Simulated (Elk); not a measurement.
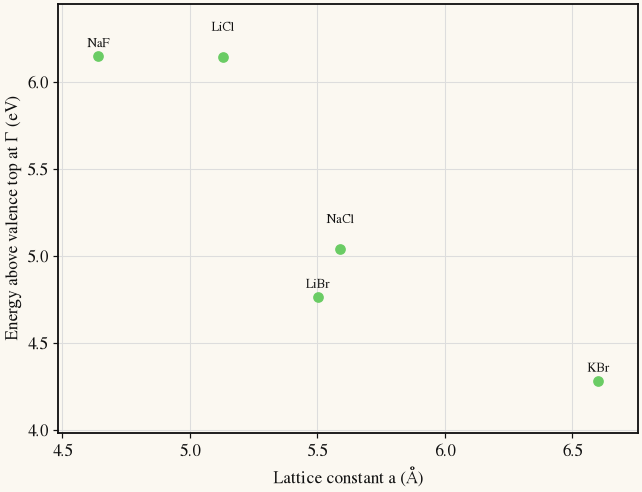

Lowest conduction level at Γ, counted from the valence-band top at Γ, for five rocksalt crystals against the lattice constant, each in its database cell. All by Elk with PBEsol, without spin-orbit coupling, no moments; potentials: all-electron APW+lo.

**Does the value at Γ follow the lattice constant?**

Loosely: it tends to fall by about 1.0 eV per Å (correlation −0.90). More than one element changes from compound to compound, so size isn't the only cause. The lowest value is 4.28 eV (KBr) and the highest 6.15 eV (NaF).

| compound | a (Å) | k mesh | Γ (eV) |
| --- | --- | --- | --- |
| NaF | 4.640 | 10×10×10 | 6.15 |
| LiCl | 5.130 | 9×9×9 | 6.15 |
| LiBr | 5.501 | 8×8×8 | 4.76 |
| NaCl | 5.588 | 8×8×8 | 5.04 |
| KBr | 6.600 | 7×7×7 | 4.28 |

LDA, GGA and most meta-GGA functionals understate gaps. LiBr and KBr: spin-orbit coupling is left out, which matters for Br. NaCl: the cell is a database's computed one. The cells aren't all at rest for this functional, so they lie at different pressures.

Wall time of the runs with 2 atoms in the input: PBEsol band structure, 5.1 s; PBEsol single point (4 runs), 24 to 55 s each. They ran on 4 threads of various AMD EPYC and Arm Neoverse processors. Launch command: `OMP_NUM_THREADS=4 elk`. The times give a sense of scale, and aren't a controlled comparison. The hosts were shared, so the times are rough.
